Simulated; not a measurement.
**InSe: 5 runs along one coordinate**

System: InSe (C2, 4 atoms in the cell).
Method: DFT PBE, scalar-relativistic, plane waves, PAW, PAW set soft_1, no spin polarisation.

The 5 runs differ only in the geometry, by a strain of the cell at fixed fractional positions. Against run 3, the strain is εxx = −0.45 η, εxz = −0.49 η, εyy = −0.59 η and εzz = η. The structure derives from an entry of the Crystallography Open Database.

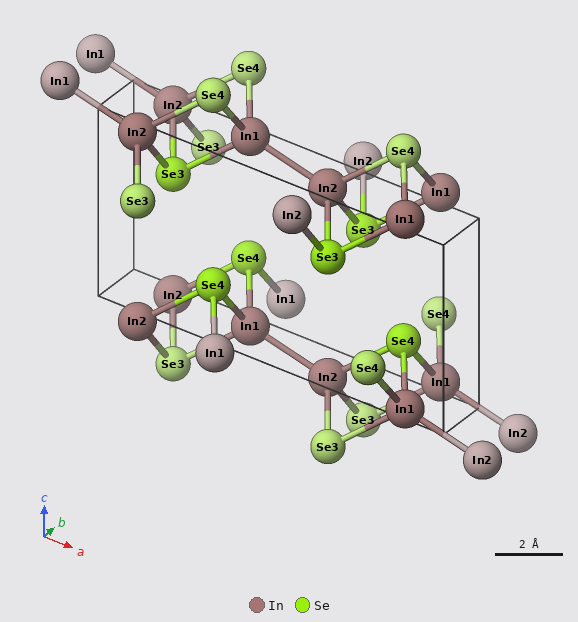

Figure 1. The structure of run 3 (ball-and-stick view of the cell 2 times as large as that of the calculation, set on its symmetry axes, seen slightly off an axis; neighbours outside the cell are drawn fainter; atoms are numbered from 1 in the order of the input). An atom can appear more than once, as a periodic image.

## Input of run 3
```yaml
crystal:
  lattice:
    - [5.6932864856, -2.0383523604, -0.1892107327]
    - [5.6932864856, 2.0383523604, -0.1892107327]
    - [-1.7010794645, 0.0, 5.5875955855]
  atoms:
    - { symbol: In, position: [0.8798970786, 0.8959048326, 0.0533034054] }
    - { symbol: In, position: [0.1040951674, 0.1201029214, 0.9466965946] }
    - { symbol: Se, position: [0.6779663094, 0.6546922176, 0.6952062322] }
    - { symbol: Se, position: [0.3453077824, 0.3220336906, 0.3047937678] }
basis:
  ecutwfc: 420
kpoints:
  mp_grid: { grid: [8, 8, 6] }
hamiltonian:
  xc: pbe
  pseudopotentials: { kind: paw, paw: { folder: soft_1 } }
scf:
  occupations: { method: gaussian, width: 0.05 }
output:
  forces: true
  stress: true
  eigenvalues: true
```

Command:
```bash
dft run input.yaml --threads 2 --pin off --max-ram 4096MiB --backend cpu --events-out ev --progress --plain --runs-dir out
```

Run 2 differs from it as follows:
```diff
-    - [5.6932864856, -2.0383523604, -0.1892107327]
-    - [5.6932864856, 2.0383523604, -0.1892107327]
-    - [-1.7010794645, 0.0, 5.5875955855]
+    - [5.7904844294, -2.0864057928, -0.0720728369]
+    - [5.7904844294, 2.0864057928, -0.0720728369]
+    - [-1.6236141043, 0.0, 5.3331423907]
```

## Results, with one run withheld

```csv
run,strain parameter η (%),"free energy per atom, from the lowest run given (meV)",pressure (GPa),gap on the mesh (eV)
1,−7.9438,12.89,−0.40,0.85
2,−3.9677,?,?,?
3,0.0000,0.00,0.30,1.15
4,1.9923,4.54,0.48,1.22
5,3.9762,12.83,0.67,1.28
```

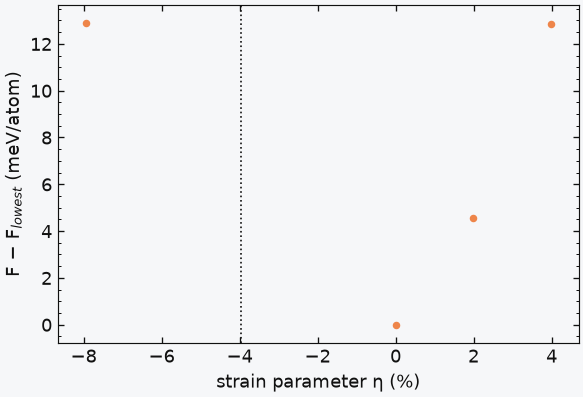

Figure 2. Free energy per atom of the runs given; the dotted line marks run 2.

Estimate the energy of run 2 from the others.

A quadratic polynomial in the coordinate, fitted to the 4 runs given, misses them by at most 0.18 meV per atom. With x = η + 0.4938, it reads F = −0.80729 + 1.2065 x + 0.40887 x² (meV per atom). At run 2 it gives −0.06 meV per atom, and the run itself gives 0.90. The fit has its minimum at η = −1.9692 %. The fit misses that run by 0.96 meV per atom. The gap on the mesh goes, without turning, from 0.85 eV in run 1 to 1.28 eV in run 5; run 2 has 1.00 eV. These are gaps of this functional on this mesh, which can miss the band edges; they aren't the measured gap.

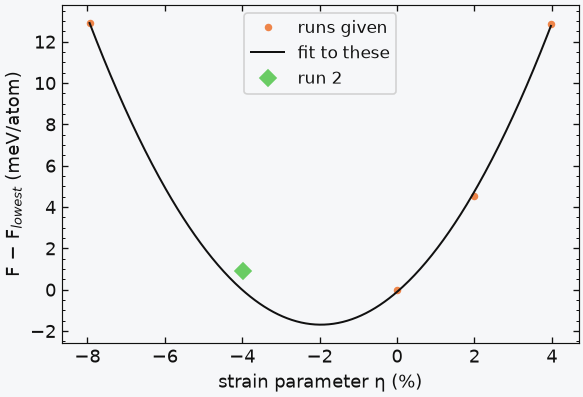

Figure 3. The fit and the withheld run.

## Output, shortened to warnings, some set-up lines, iterations and results (run 2)
```
Basis set: ecut = 420 eV, 2503 PW (Γ), exchange–correlation on 90×90×80 points (8 copies of the dense FFT grid, shifted against one another)
Symmetry: 2 space group operations
k-points: 114 of 384 (time reversal used)
Initial density: superposition of atomic densities (chi_scale 0.1, normalization cell, long waves kept (reshape's long-wave potential 0.04 eV rms))
[...]
SCF iter   1: F=—  HF=-22136.946790 eV  |F-HF|=—  |Δ(HF+E_count)|=         —  Δρ=3.83e-2  dr2=3.46e0  ethr=3.10e-3  ⟨swp⟩=6.7  Hψ=16695  notcnv=0
SCF iter   2: F=—  HF=-22136.051512 eV  |F-HF|=—  |Δ(HF+E_count)|=   8.95e-1  Δρ=1.57e-2  dr2=3.34e-1  ethr=3.10e-3  ⟨swp⟩=4.0  Hψ=8040  notcnv=0  defer=172
SCF iter   3: F=—  HF=-22135.941283 eV  |F-HF|=—  |Δ(HF+E_count)|=   1.10e-1  Δρ=6.55e-3  dr2=5.37e-2  ethr=5.76e-4  ⟨swp⟩=2.5  Hψ=7709  notcnv=0  defer=65
SCF iter   4: F=—  HF=-22135.932061 eV  |F-HF|=—  |Δ(HF+E_count)|=   9.22e-3  Δρ=1.33e-3  dr2=4.44e-3  ethr=9.25e-5  ⟨swp⟩=2.0  Hψ=7622  notcnv=0  defer=65
SCF iter   5: F=—  HF=-22135.932952 eV  |F-HF|=—  |Δ(HF+E_count)|=   8.91e-4  Δρ=6.08e-4  dr2=5.30e-4  ethr=7.66e-6  ⟨swp⟩=2.0  Hψ=7117  notcnv=0  defer=65
SCF iter   6: F=—  HF=-22135.933723 eV  |F-HF|=—  |Δ(HF+E_count)|=   7.71e-4  Δρ=1.53e-4  dr2=4.32e-5  ethr=9.13e-7  ⟨swp⟩=2.0  Hψ=4837  notcnv=0  defer=65
SCF iter   7: F=—  HF=-22135.933814 eV  |F-HF|=—  |Δ(HF+E_count)|=   9.10e-5  Δρ=4.04e-5  dr2=2.04e-6  ethr=7.45e-8  ⟨swp⟩=2.0  Hψ=6025  notcnv=0  defer=65
SCF iter   8: F=-22135.933822 eV  HF=-22135.933822 eV  |F-HF|=1.51e-7  |Δ(HF+E_count)|=   7.74e-6  Δρ=7.23e-6  dr2=9.91e-8  ethr=1.72e-10  ⟨swp⟩=7.2  Hψ=20839  notcnv=0
SCF 1 converged in 8 iterations: F = -22135.933822 eV  dr2 = 9.91e-8
SCF converged after 8 iterations
Free energy (F): -22135.933822 eV
Harris-Foulkes:  -22135.933822 eV  (|F-HF|=1.51e-7)
Internal energy: -22135.933822 eV  (E = F + TS)
E sigma→0 (E₀):  -22135.933822 eV
Fermi energy:    6.357710 eV
--- Per-component energies (eV) ---
  E_band       = -975.623805
  E_kinetic    = 655.433703
  E_local      = -8684.404037  (includes V_loc(G=0)·N_el)
  E_nonlocal   = -54.253401
  E_hartree    = 4197.956125
  E_xc         = -454.677921
  E_vxc        = -357.492449  (∫ρ·V_xc dr)
  E_paw        = -12678.863524  (= ΣΔE_a)
  E_vpaw       = -930.801182  (= ΣTr[D̂ρ^β])
  E_aug_tail   = -0.000462  (compensation charges beyond the density's cutoff)
  E_ewald      = -5117.124304
  E_smearing   = -0.000000  (= −TS)
  E_closure    = 0.000000  (closes the sum)
  Σ components = -22135.933822   (vs F -22135.933822, Δ=0.00e0)
--- Forces (eV/Å), atoms counted from 1 ---
  atom   1  In     0.02385610    -0.34665614    -0.10905298
  atom   2  In    -0.02385610    -0.34665614     0.10905298
  atom   3  Se     0.09446077     0.34667315    -0.09245313
  atom   4  Se    -0.09446077     0.34667315     0.09245313
  max |Σ_I F_I| component: 3.40e-5 eV/Å
--- Stress (GPa, compression-positive) ---
       -0.370619       0.000000      -0.447531
        0.000000      -0.018509       0.000000
       -0.447530       0.000000       0.234838
  P = ⅓ Tr σ = -0.0514 GPa (-0.514 kbar)
```

Time and hardware: 5 timed runs behind this (PBE single point; inputs of 4 atoms) took 39 to 44 s of wall time each (median 40 s), on 2 threads of Arm Neoverse N1. The hosts were shared, and the program was a development build.
